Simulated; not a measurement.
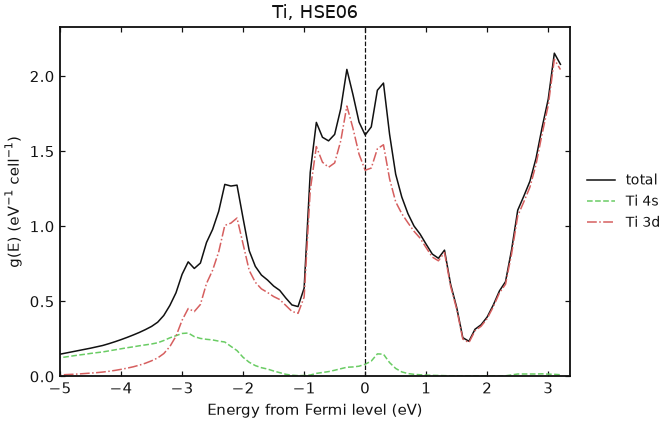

Density of states. Energies are counted from the Fermi level. The partial curves are projected on Löwdin-orthogonalised atomic shells.

Calculation on Ti, space group Im-3m, 1 atom in the cell.

DFT HSE06, scalar-relativistic, plane waves, PAW, no spin polarisation, 12×12×12 k mesh, Gaussian smearing of 0.1 eV.

What is the density of states at the Fermi level?

It is a metal. The density of states at the Fermi level is about 1.7 per eV and cell (mean within 0.25 eV).

What carries the states at the Fermi level?

By projected weight, the states within 0.3 eV of the Fermi level are Ti 3d almost alone.

The run has no spin polarisation, and a density of states this high at the Fermi level may favour a magnetic state.

The HSE06 single point behind this took 7 min of wall time on 2 threads of Intel Xeon at 2.7 GHz, with a peak memory of 2.3 GiB. The host was shared with other jobs. The program was a development build.
